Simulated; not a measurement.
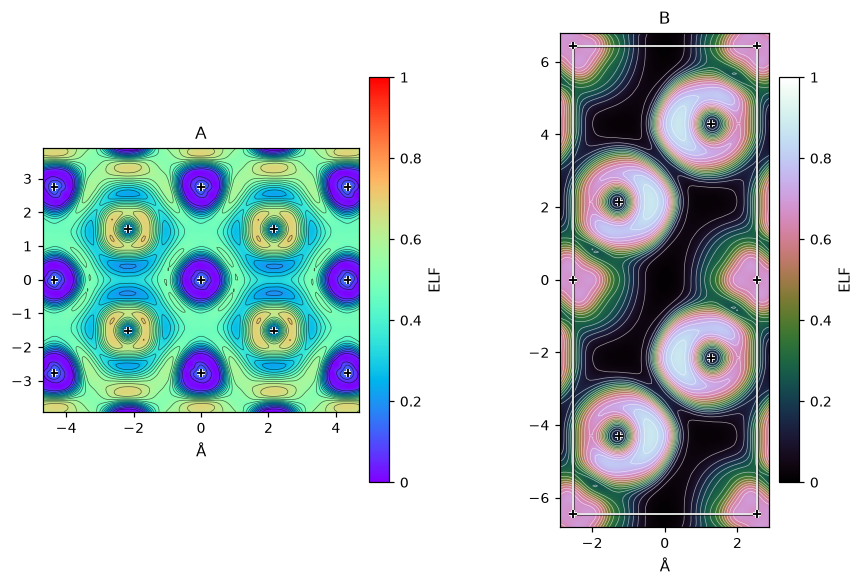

The ELF of 2 systems, each on a plane through atoms (crosses mark nuclei in the plane).

Theory: DFT PBEsol, scalar-relativistic, plane waves, PAW.

System 1: Al3Ru2, the (010) plane of the calculation cell. Space group I4/mmm; a cell that goes back to a database of computed crystals (as listed there, or changed since), not necessarily the ambient phase; computed without spin polarisation.

```xyz
10
Lattice="-3.0734 -3.0734 0.0000 -3.0734 3.0734 0.0000 1.5367 1.5367 -7.1258" Properties=species:S:1:pos:R:3 pbc="T T T"
Al   -3.0734    0.0000    0.0000
Al    0.0000    0.0000    0.0000
Al   -3.0733    0.0000   -2.7612
Al    0.0000    0.0000   -2.7612
Al   -1.5367    1.5367   -4.3646
Al   -1.5367   -1.5367   -4.3646
Ru   -3.0734    0.0000   -5.6200
Ru    0.0000    0.0000   -5.6200
Ru   -1.5367    1.5367   -1.5058
Ru   -1.5367   -1.5367   -1.5058
```

System 2: PtSe2, the (100) plane of the calculation cell. Space group P-3m1; not relaxed (largest force 0.3 eV/Å); computed pressure about 2 GPa in this cell.

```yaml
crystal:
  lattice:
    - [1.86200, -3.22508, 0.00000]
    - [0.00000, 0.00000, -5.06200]
    - [11.17200, 6.45016, 0.00000]
  atoms:
    - { symbol: Pt, position: [0.00000, 0.00000, 0.00000] }
    - { symbol: Pt, position: [0.50000, 0.00000, 0.25000] }
    - { symbol: Pt, position: [0.00000, 0.00000, 0.50000] }
    - { symbol: Pt, position: [0.50000, 0.00000, 0.75000] }
    - { symbol: Se, position: [0.50000, 0.75000, 0.08333] }
    - { symbol: Se, position: [0.00000, 0.75000, 0.33333] }
    - { symbol: Se, position: [0.50000, 0.75000, 0.58333] }
    - { symbol: Se, position: [0.00000, 0.75000, 0.83333] }
    - { symbol: Se, position: [0.00000, 0.25000, 0.16667] }
    - { symbol: Se, position: [0.50000, 0.25000, 0.41667] }
    - { symbol: Se, position: [0.00000, 0.25000, 0.66667] }
    - { symbol: Se, position: [0.50000, 0.25000, 0.91667] }
```

### Which map belongs to which system?

Panel A is system 1, Al3Ru2: the plane holds Al and Ru. Al–Ru (2.51 Å): the ELF is about 0.40 at the midpoint. Panel B is system 2, PtSe2: the plane holds Pt and Se. Pt–Se (2.49 Å): the ELF is about 0.50 at the midpoint.

Wall time of the runs: PBEsol cell relaxation (10 atoms), 46 s on 2 threads of Arm Neoverse V2; PBEsol single point (12 atoms), 2.6 min on 2 threads of Arm Neoverse V1. Launch command: `dft run input.yaml --threads 2 --pin off --max-ram 5120MiB --backend cpu --events-out ev --progress --plain --runs-dir out`. The times give a sense of scale, and aren't a controlled comparison. The hosts were shared, so the times are rough. The program was a development build.
